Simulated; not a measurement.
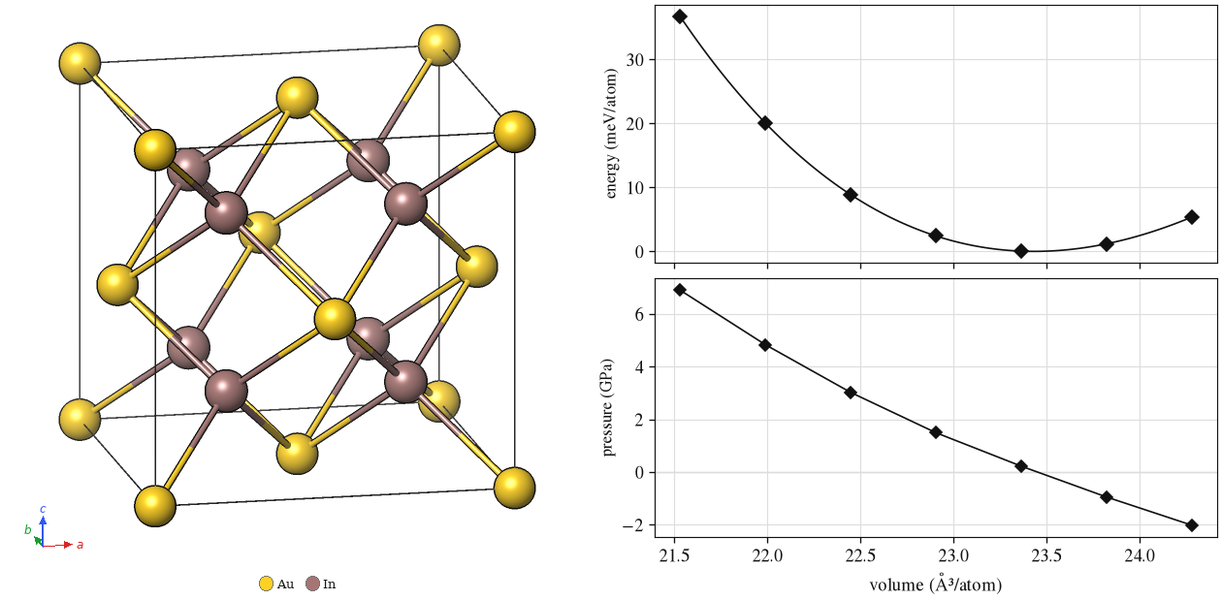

The figure shows the energy and pressure against volume for In₂Au, space group Fm-3m (No. 225). The conventional cell is drawn beside the plot.

Cell as given: a = 4.598 Å, b = 4.598 Å, c = 4.598 Å, α = 60.00°, β = 60.00°, γ = 60.00°; 3 atoms.

Computed with an electronic-structure code: plane-wave DFT, no spin polarisation; energies at scaled volumes of the given cell, shape and fractions fixed, counted from the fit's minimum, third-order Birch-Murnaghan fit. Level: PBEsol.

k mesh 7×7×7; occupations Fermi–Dirac; smearing width 0.05 eV; potentials built-in PAW; wave cutoff 420 eV; density cutoff 1680 eV.

Give the values behind the plot as a table.

```json
{"volume (Å³/atom)": "21.53", "energy (meV/atom)": "36.72", "pressure (GPa)": "6.90"}
{"volume (Å³/atom)": "21.99", "energy (meV/atom)": "20.03", "pressure (GPa)": "4.83"}
{"volume (Å³/atom)": "22.45", "energy (meV/atom)": "8.85", "pressure (GPa)": "3.02"}
{"volume (Å³/atom)": "22.91", "energy (meV/atom)": "2.46", "pressure (GPa)": "1.49"}
{"volume (Å³/atom)": "23.36", "energy (meV/atom)": "0.06", "pressure (GPa)": "0.22"}
{"volume (Å³/atom)": "23.82", "energy (meV/atom)": "1.12", "pressure (GPa)": "-0.95"}
{"volume (Å³/atom)": "24.28", "energy (meV/atom)": "5.38", "pressure (GPa)": "-2.02"}
```

Note: spin-orbit coupling left out, heavy elements.

The PBEsol equation of state behind this (3 atoms in its input) took 6.7 s of wall time on 2 threads of Intel Xeon Platinum 8488C (Sapphire Rapids). The host was shared with other jobs. The program was a development build.
